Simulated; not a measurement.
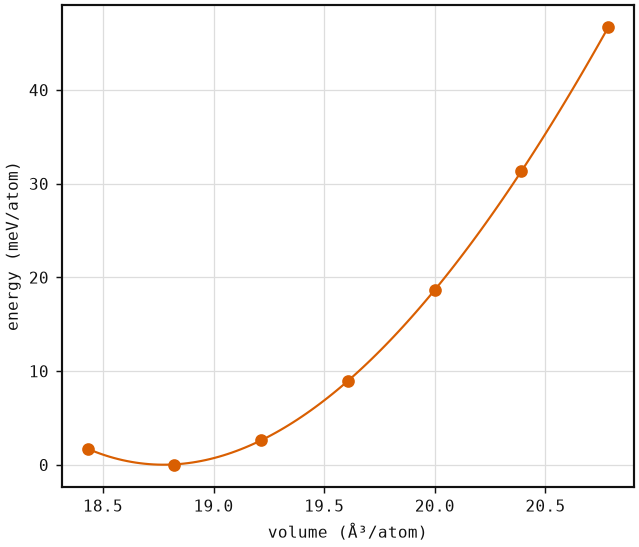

Calculation: plane-wave DFT, no spin polarisation; energies at scaled volumes of the given cell, shape and fractions fixed, counted from the fit's minimum, third-order Birch-Murnaghan fit. Level: PBE0.

- k mesh: 6×6×6
- occupations: Fermi–Dirac
- smearing width: 0.05 eV
- potentials: built-in PAW
- wave cutoff: 420 eV
- density cutoff: 1680 eV

Cell as given: a = 2.952 Å, b = 2.952 Å, c = 2.698 Å, α = 90.00°, β = 90.00°, γ = 123.51°; 1 atom.

**Figure.** Energy against volume for Ge, space group Cmmm (No. 65).

A third-order Birch–Murnaghan fit gives V0 = 18.77 Å³/atom, B0 = 84 GPa and B′ = 4.6. The energy is 1.70 meV/atom at volume 18.43 Å³/atom and 46.70 meV/atom at 20.78 Å³/atom; the lowest computed point is at volume 18.82 Å³/atom (0.03 meV/atom).

Caveats: coarse k mesh; shape and atomic fractions are frozen while scaling, which makes layered, chain and framework solids too stiff.

A run of the PBE0 equation of state behind this took 8 min of wall time on 2 threads of Intel Xeon at 2.5 GHz (Skylake/Cascade Lake). The host was shared with other jobs. The program was a development build.
